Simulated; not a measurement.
# Geometry relaxation of Mn₅Ge₃ (part 1 of 2)

System: Mn₅Ge₃ (8 atoms in the cell).
Method: DFT PBE, scalar-relativistic, plane waves, PAW.

The structure derives from a Materials Project entry. The run did not end well. It belongs to a series of runs on one base structure; here: 5 of 8 Ge sites taken by Mn, cell and atoms relaxed. Figures and captions count atoms from 1; the log counts them from 0 in places.

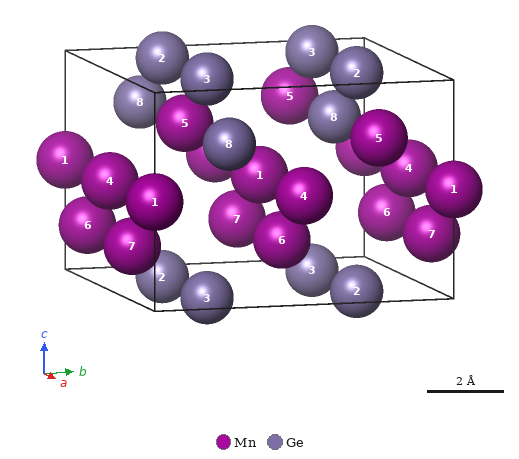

Fig. 1: The input geometry (spheres-only view of the cell 2 times as large as that of the calculation, set on its symmetry axes, seen slightly off an axis; atoms are numbered from 1 in the order of the input).

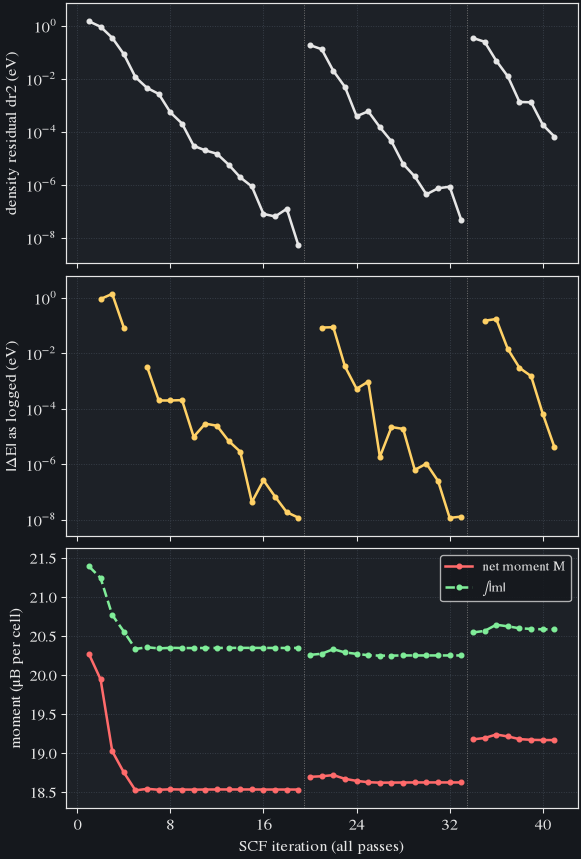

Fig. 2: Convergence of the self-consistent field: density residual dr2, size of the energy change and magnetic moment against the SCF iteration. Dotted lines part the SCF passes that the log prints in full. The net moment goes from 20.3 to 19.2 μB per cell.

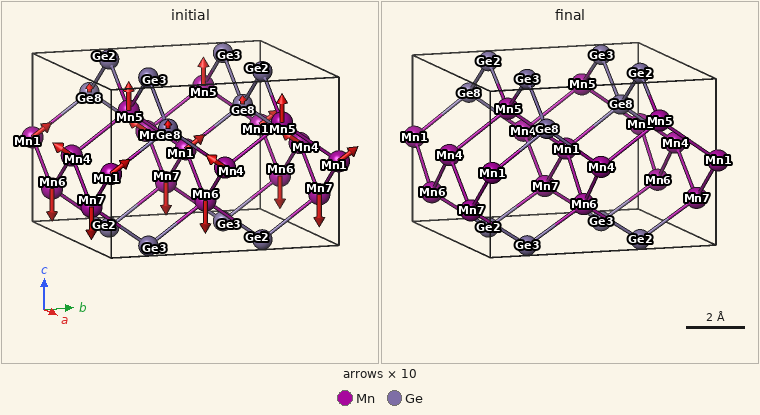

Fig. 3: Before (left) and after (right) the relaxation, at one scale (ball-and-stick view of the cell 2 times as large as that of the calculation, set on its symmetry axes, seen slightly off an axis). The red arrows give the displacements (without the part carried along by the change of the cell), magnified 10 times. The run was cut off at its time limit before it had confirmed the relaxation, so the last structure need not be the relaxed one. Over 1 geometry step the energy falls by 52.4 meV per atom. The largest force component goes from 1.1 to 0.6 eV/Å. Pressure: −1.65 GPa at the start and 0.09 GPa at the end. The largest moves relative to the cell, 0.12 Å, are those of Mn6 and Mn7. Largest moves by element: Mn 0.12 Å, Ge 0.03 Å. The volume changes by −3.1 %, with a 8.315 → 8.222 Å (−1.1 %), b 8.315 → 8.238 Å (−0.9 %), c 5.880 → 5.814 Å (−1.1 %). Among the contacts that change: Ge2–Mn5 2.546 → 2.450 Å, Mn1–Mn6 2.546 → 2.618 Å, Mn1–Mn5 2.546 → 2.610 Å, Ge2–Ge8 2.546 → 2.507 Å. Among the angles that change: Mn6–Mn4–Mn7 109.5° → 103.4°, Mn1–Mn7–Mn4 109.5° → 103.5°, Ge2–Mn7–Ge3 109.5° → 114.0°. The space group stays Cmm2 (No. 35). (Atoms are counted from 1 in the order of the input.)

The input that produced these results follows, with the program's output.

### Input file
```yaml
crystal:
  lattice:
    - [5.8795522634, 0.0, 0.0]
    - [0.0, -5.8795522634, 0.0]
    - [0.0, 0.0, -5.8795522634]
  atoms:
    - { symbol: Mn, position: [0.5, 0.0, 0.0], spin: 4.22 }
    - { symbol: Ge, position: [0.0, 0.5, 0.0] }
    - { symbol: Ge, position: [0.0, 0.0, 0.5] }
    - { symbol: Mn, position: [0.5, 0.5, 0.5], spin: 4.22 }
    - { symbol: Mn, position: [0.75, 0.75, 0.75], spin: 4.22 }
    - { symbol: Mn, position: [0.25, 0.25, 0.75], spin: 4.22 }
    - { symbol: Mn, position: [0.25, 0.75, 0.25], spin: 4.22 }
    - { symbol: Ge, position: [0.75, 0.25, 0.25] }
basis:
  ecutwfc: 420
kpoints:
  mp_grid: { grid: [6, 6, 6] }
hamiltonian:
  xc: pbe
scf:
  occupations: { method: gaussian, width: 0.1 }
output:
  forces: true
  stress: true
  eigenvalues: true
  populations: true
magnetization:
  spin_polarized: true
relax:
  adjacent_minimum: "off"
  f_tol: 0.015
  max_steps: 60
  cell: { stress_tol: 0.15 }
```

Command:
```bash
dft run input.yaml --threads 1 --pin off --max-ram 2560MiB --backend cpu --events-out ev --progress --plain --runs-dir out
```

### The program's output
```
Engine: dft, x86_64-unknown-linux-gnu
Pseudopotentials: kind: paw
Pseudopotential: Mn, paw, valence charge 15, recommended cutoff 420 eV (normal), Mn.paw
Pseudopotential: Ge, paw, valence charge 14, recommended cutoff 420 eV (normal), Ge.paw
Functional definition: PBE
  parameter kappa = 0.804
  parameter beta = 0.06672455060314922
  exchange = pbe_x(kappa = kappa, mu = beta*pi^2/3)
  correlation = pbe_c(beta = beta)
Crystal: 8 atoms, lattice volume = 203.251 Å³
Basis set: ecut = 420 eV, 3911 PW (Γ), exchange–correlation on 80×80×80 points (8 copies of the dense FFT grid, shifted against one another)
Bands: 83, of which v1, the nominal top of the filled ones, is band 59 counted from 1 (58 counted from 0)
Symmetry: 4 space group operations
Space group: Cmm2 (ITA 35), of the structure as read, at distance tolerance 5.9e-5 Å
Magnetic group: BNS 35.165 (UNI 263), of the structure as read, at distance tolerance 5.9e-5 Å
k-points: 52 of 216 (time reversal used)
Non-local potential: Mn, projectors of the file, l = 0: 3, l = 1: 2, l = 2: 3, l = 3: 1
Non-local potential: Ge, projectors of the file, l = 0: 2, l = 1: 2, l = 2: 3, l = 3: 1
PAW form: soft (Blöchl's): semilocal exchange-correlation on the pseudo side does not see the compensation charge
PAW one-centre angular grid: Mn, 590 points (default); XC on 64 Gauss nodes
PAW one-centre angular grid: Ge, 590 points (default); XC on 64 Gauss nodes
Initial density: superposition of atomic densities (chi_scale 0.1, normalization cell)
Starting moments: Σ|m| = 21.1 μB on 5 of 8 sites
Initial wavefunctions: pseudopotential atomic-orbital guess
Functional: x = pbe(κ = 0.804, μ = 0.2195149727645171), c = pbe(β = 0.06672455060314922)
iter 1 solved again at ethr=1.25e-3 eV; its pass at ethr=3.10e-3 eV (dr2=1.46e0 eV) is discarded
SCF iter   1: F=—  HF=-32365.972294 eV  |F-HF|=—  |Δ(HF+E_count)|=         —  Δρ=1.56e-2 (↑1.56e-2 ↓1.52e-2)  dr2=1.46e0  dr2_m=1.06e-1  M=20.265 μB ∫|m|=21.388 μB  β_m=0.30  ethr=1.25e-3  ⟨swp⟩=1.5  Hψ=38800  notcnv=0
Mixer restart at iter 1: flushing history
preconditioner: auto → Kerker (q_TF=auto, 2.488 Å⁻¹)  [metal: Δε(μ)=0.001 eV  Ē_g=6.066 eV  σ=0.100 eV  W_gap=0.01  n_scr=56 (ndim 8)  ℏωp=17.9 eV  f_vac=0.003  D(μ)=14.56/eV (n_scr^D=170)]
spin=Collinear: Kerker preconditioning applied to the charge; magnetization (m = ρ↑ − ρ↓) channel mixes plain (no charge-response kernel on spin).
SCF iter   2: F=—  HF=-32366.872870 eV  |F-HF|=—  |Δ(HF+E_count)|=   9.01e-1  Δρ=1.32e-2 (↑9.50e-3 ↓1.32e-2)  dr2=9.15e-1  dr2_m=5.48e-2  M=19.941 μB ∫|m|=21.240 μB  β_m=0.65  ethr=1.25e-3  ⟨swp⟩=2.0  Hψ=10970  notcnv=0
SCF iter   3: F=—  HF=-32368.255798 eV  |F-HF|=—  |Δ(HF+E_count)|=    1.38e0  Δρ=9.52e-3 (↑3.81e-3 ↓9.52e-3)  dr2=3.49e-1  dr2_m=5.66e-2  M=19.021 μB ∫|m|=20.766 μB  β_m=0.82  ethr=7.82e-4  ⟨swp⟩=3.1  Hψ=14996  notcnv=0
SCF iter   4: F=—  HF=-32368.338640 eV  |F-HF|=—  |Δ(HF+E_count)|=   8.28e-2  Δρ=7.81e-3 (↑7.81e-3 ↓3.82e-3)  dr2=8.43e-2  dr2_m=4.42e-2  M=18.748 μB ∫|m|=20.553 μB  β_m=0.91  ethr=2.99e-4  ⟨swp⟩=2.0  Hψ=13362  notcnv=0  defer=889
SCF iter   5: F=—  HF=-32368.317712 eV  |F-HF|=—  |Δ(HF+E_count)|=         —  Δρ=2.29e-3 (↑2.29e-3 ↓1.11e-3)  dr2=1.14e-2  dr2_m=3.44e-3  M=18.518 μB ∫|m|=20.330 μB  β_m=0.91  ethr=7.20e-5  ⟨swp⟩=2.1  Hψ=14794  notcnv=0  defer=889
Mixer restart at iter 5: flushing history
SCF iter   6: F=—  HF=-32368.320934 eV  |F-HF|=—  |Δ(HF+E_count)|=   3.22e-3  Δρ=9.85e-4 (↑9.85e-4 ↓6.12e-4)  dr2=4.48e-3  dr2_m=3.53e-4  M=18.538 μB ∫|m|=20.352 μB  β_m=0.86  ethr=9.75e-6  ⟨swp⟩=2.0  Hψ=15096  notcnv=0  defer=889
SCF iter   7: F=—  HF=-32368.320737 eV  |F-HF|=—  |Δ(HF+E_count)|=   1.97e-4  Δρ=8.25e-4 (↑8.25e-4 ↓4.65e-4)  dr2=2.67e-3  dr2_m=1.77e-4  M=18.526 μB ∫|m|=20.337 μB  β_m=0.83  ethr=3.83e-6  ⟨swp⟩=2.0  Hψ=15426  notcnv=0  defer=889
SCF iter   8: F=—  HF=-32368.320934 eV  |F-HF|=—  |Δ(HF+E_count)|=   1.97e-4  Δρ=2.86e-4 (↑2.86e-4 ↓2.47e-4)  dr2=5.36e-4  dr2_m=2.78e-5  M=18.532 μB ∫|m|=20.345 μB  β_m=0.88  ethr=2.29e-6  ⟨swp⟩=2.0  Hψ=14142  notcnv=0  defer=889
SCF iter   9: F=—  HF=-32368.321137 eV  |F-HF|=—  |Δ(HF+E_count)|=   2.03e-4  Δρ=1.88e-4 (↑1.71e-4 ↓1.88e-4)  dr2=2.04e-4  dr2_m=1.09e-5  M=18.529 μB ∫|m|=20.342 μB  β_m=0.75  ethr=4.58e-7  ⟨swp⟩=2.0  Hψ=13349  notcnv=0  defer=889
SCF iter  10: F=—  HF=-32368.321147 eV  |F-HF|=—  |Δ(HF+E_count)|=   9.68e-6  Δρ=1.26e-4 (↑6.16e-5 ↓1.26e-4)  dr2=2.95e-5  dr2_m=9.72e-6  M=18.528 μB ∫|m|=20.341 μB  β_m=0.87  ethr=1.75e-7  ⟨swp⟩=2.0  Hψ=13017  notcnv=0  defer=889
SCF iter  11: F=—  HF=-32368.321176 eV  |F-HF|=—  |Δ(HF+E_count)|=   2.88e-5  Δρ=9.90e-5 (↑4.70e-5 ↓9.90e-5)  dr2=1.98e-5  dr2_m=5.43e-6  M=18.529 μB ∫|m|=20.343 μB  β_m=0.94  ethr=2.52e-8  ⟨swp⟩=2.0  Hψ=14228  notcnv=0  defer=889
SCF iter  12: F=—  HF=-32368.321200 eV  |F-HF|=—  |Δ(HF+E_count)|=   2.42e-5  Δρ=6.95e-5 (↑3.73e-5 ↓6.95e-5)  dr2=1.48e-5  dr2_m=2.18e-6  M=18.530 μB ∫|m|=20.343 μB  β_m=0.97  ethr=1.70e-8  ⟨swp⟩=2.0  Hψ=14627  notcnv=0  defer=889
SCF iter  13: F=—  HF=-32368.321207 eV  |F-HF|=—  |Δ(HF+E_count)|=   6.89e-6  Δρ=3.40e-5 (↑2.91e-5 ↓3.40e-5)  dr2=5.77e-6  dr2_m=5.98e-7  M=18.530 μB ∫|m|=20.344 μB  β_m=0.98  ethr=1.26e-8  ⟨swp⟩=2.0  Hψ=14001  notcnv=0  defer=889
SCF iter  14: F=—  HF=-32368.321210 eV  |F-HF|=—  |Δ(HF+E_count)|=   2.81e-6  Δρ=2.36e-5 (↑2.36e-5 ↓1.95e-5)  dr2=1.91e-6  dr2_m=3.43e-7  M=18.530 μB ∫|m|=20.344 μB  β_m=0.86  ethr=4.93e-9  ⟨swp⟩=2.0  Hψ=14686  notcnv=0  defer=889
SCF iter  15: F=—  HF=-32368.321210 eV  |F-HF|=—  |Δ(HF+E_count)|=   4.27e-8  Δρ=1.59e-5 (↑1.08e-5 ↓1.59e-5)  dr2=8.64e-7  dr2_m=1.50e-7  M=18.530 μB ∫|m|=20.344 μB  β_m=0.93  ethr=1.63e-9  ⟨swp⟩=2.0  Hψ=14330  notcnv=0  defer=889
SCF iter  16: F=—  HF=-32368.321210 eV  |F-HF|=—  |Δ(HF+E_count)|=   2.61e-7  Δρ=7.39e-6 (↑5.87e-6 ↓7.39e-6)  dr2=7.96e-8  dr2_m=6.41e-8  M=18.529 μB ∫|m|=20.343 μB  β_m=0.97  ethr=7.38e-10  ⟨swp⟩=2.0  Hψ=13100  notcnv=0  defer=889
SCF iter  17: F=—  HF=-32368.321210 eV  |F-HF|=—  |Δ(HF+E_count)|=   6.66e-8  Δρ=3.43e-6 (↑1.95e-6 ↓3.43e-6)  dr2=6.37e-8  dr2_m=2.70e-9  M=18.529 μB ∫|m|=20.343 μB  β_m=0.98  ethr=6.80e-11  ⟨swp⟩=2.0  Hψ=14673  notcnv=0  defer=889
SCF iter  18: F=—  HF=-32368.321210 eV  |F-HF|=—  |Δ(HF+E_count)|=   1.84e-8  Δρ=4.11e-6 (↑3.83e-6 ↓4.11e-6)  dr2=1.24e-7  dr2_m=9.29e-10  M=18.529 μB ∫|m|=20.343 μB  β_m=0.83  ethr=5.45e-11  ⟨swp⟩=3.0  Hψ=15830  notcnv=0  defer=889
SCF iter  19: F=-32368.321210 eV  HF=-32368.321210 eV  |F-HF|=2.50e-9  |Δ(HF+E_count)|=   1.17e-8  Δρ=1.07e-6 (↑3.49e-7 ↓1.07e-6)  dr2=5.19e-9  dr2_m=4.42e-10  M=18.529 μB ∫|m|=20.343 μB  ethr=5.45e-11  ⟨swp⟩=7.4  Hψ=34617  notcnv=0
SCF 1 converged in 19 iterations: F = -32368.321210 eV  dr2 = 5.19e-9
  greatest PAW one-centre occupation: 1.003 electrons in one spin orbital (limit 2), on the Mn atom at site 0 (counted from 0), in its partial waves of l = 1
relax step   1: F+E_penalty+E_count = -32368.32120997 eV  Δ(F+E_penalty+E_count) = +0.000e0 eV  max|allowed force component| = 1.084e0 eV/Å  Δτ_max = 0.0000 Å  P = -1.654 GPa  Ω = 203.251 Å³  (19 SCF iters, dr2 threshold 1.00e-7 eV, accepted)
Crystal: 8 atoms, lattice volume = 196.894 Å³
Basis set: ecut = 420 eV, 3887 PW (Γ), exchange–correlation on 80×80×80 points (8 copies of the dense FFT grid, shifted against one another)
Initial density: handed on by an earlier stage of this run
Starting moments: Σ|m| = 21.1 μB on 5 of 8 sites; this step starts from the density that it was given
Initial wavefunctions: those handed on with the density
iter 1 solved again at ethr=1.57e-4 eV; its pass at ethr=3.10e-3 eV (dr2=1.84e-1 eV) is discarded
```

Time and hardware: the PBE cell relaxation behind this (8 atoms in its input) was stopped at its time limit after 6.6 min of wall time on one thread of Intel Xeon 6975P-C (Granite Rapids), with a peak memory of 1.3 GiB. The host was shared with other jobs. The program was a development build.
